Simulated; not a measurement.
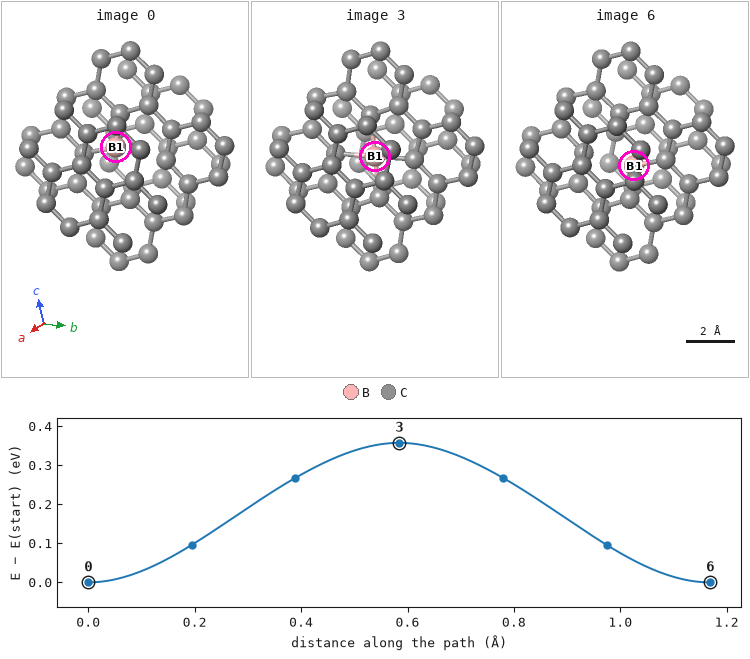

NEB run on a defect cell of composition BC$_{30}$ (31 atoms in the cell). Images are numbered from 0 (start) to 6 (end). A ball-and-stick model of the atoms within 4.8 Å of the middle of the path, seen slightly off an axis. The moving atom is ringed, with any periodic copies. Bonds to atoms that aren't drawn are left out.

Theory: DFT PBE+D3(BJ), scalar-relativistic, plane waves, PAW. Set-up: plane-wave cutoff 420 eV; k-point mesh 4 × 4 × 4; Gaussian smearing 0.1 eV; 5 movable images; climbing image.

> What happens along the path, and what is the barrier?

The B atom travels furthest, 1.10 Å from end to end, along [0 1 −1], on a straight line. At the highest image its nearest neighbour (C) is 1.80 Å away, against 1.51 Å at the start, and the surrounding atoms stand up to 0.08 Å off the mean of their end positions. Breaking: 2 B–C (1.51 → 2.32 Å). Forming: 2 B–C (2.32 → 1.51 Å). The barrier is about 0.36 eV in both directions, with image 3 at the top; the ends have the same energy. The band converged in 4 iterations, with a climbing image at the top.

Limits of the set-up: the periodic images lie only 7.1 Å apart, so the values are limited by the cell's size.

Cost: 17 min on 4 threads of Arm Neoverse V1, on a shared host, peak memory 4 GiB.
